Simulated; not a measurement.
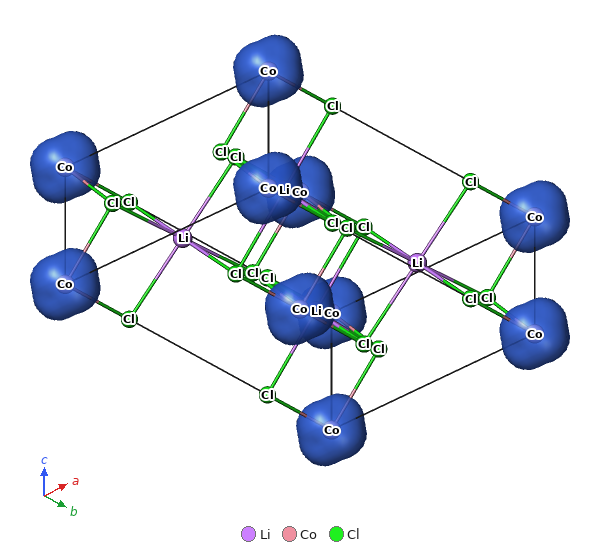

Li₂CoCl₄. Isosurface of the magnetisation density (up minus down) at +0.1 e/Å³ (blue), seen at an oblique angle. Sticks mark near contacts.

Space group Cmmm; a structure from a database of computed crystals, not necessarily the ambient phase; spin-polarised.

All numbers below come from DFT LDA, plane waves, PAW.

The density is the valence pseudo-density of a PAW calculation; it isn't the true density close to the nuclei.

> Where is the spin, and how is it ordered?

The spin density sits on Co: +2.4 μB (×2) in one cell of 14 atoms, with smaller moments on other sites: Cl (up to +0.14 μB): parallel moments, as they must be, since the calculation's own cell holds one magnetic site. The cell of the calculation (7 atoms) carries 3.0 μB of net spin moment.

Run time: the run behind this (7 atoms in its input) took 4.3 min (wall time) on one thread of Arm Neoverse V1. The host was shared, so the time is rough. The program was a development build.
